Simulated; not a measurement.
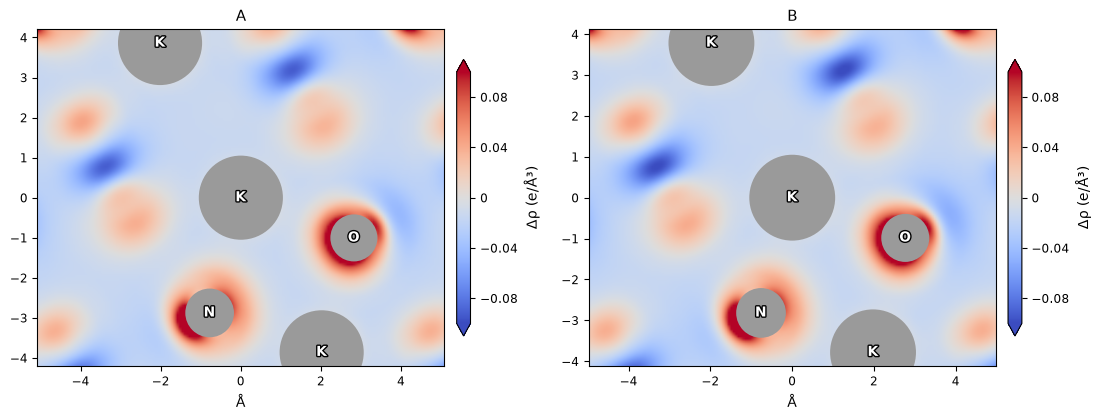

KCNO: deformation density on the (111) plane of the conventional cell at two volumes, with the same fractional coordinates and one colour scale. Grey discs cover the cores. Panel B has 94 % of the volume of panel A.

Space group Ima2; not relaxed (largest force 0.4 eV/Å). The cell comes from a database of computed structures, not from a measurement.

All numbers below come from DFT PBE, scalar-relativistic, plane waves, PAW.

### What changes between the database cell and the scaled one?

From A to B, K–N goes from 2.97 to 2.91 Å, and Δρ at its midpoint stays at about zero.
The pressure is −0.4 GPa in A and 5.2 GPa in B.
Bader charges in A: K +0.87, C +1.77, N −1.40 and O −1.25 e; in B: K +0.86, C +1.88, N −1.47 and O −1.28 e.
The rearranged charge is 0.23 e an atom in A and 0.23 e in B.
The scaled cell isn't relaxed: forces reach 2.3 eV/Å.

Cost: two timed runs behind this (inputs of 8 atoms) took 43 s of wall time each, on 2 threads of Arm Neoverse V2. The hosts were shared, and the program was a development build.
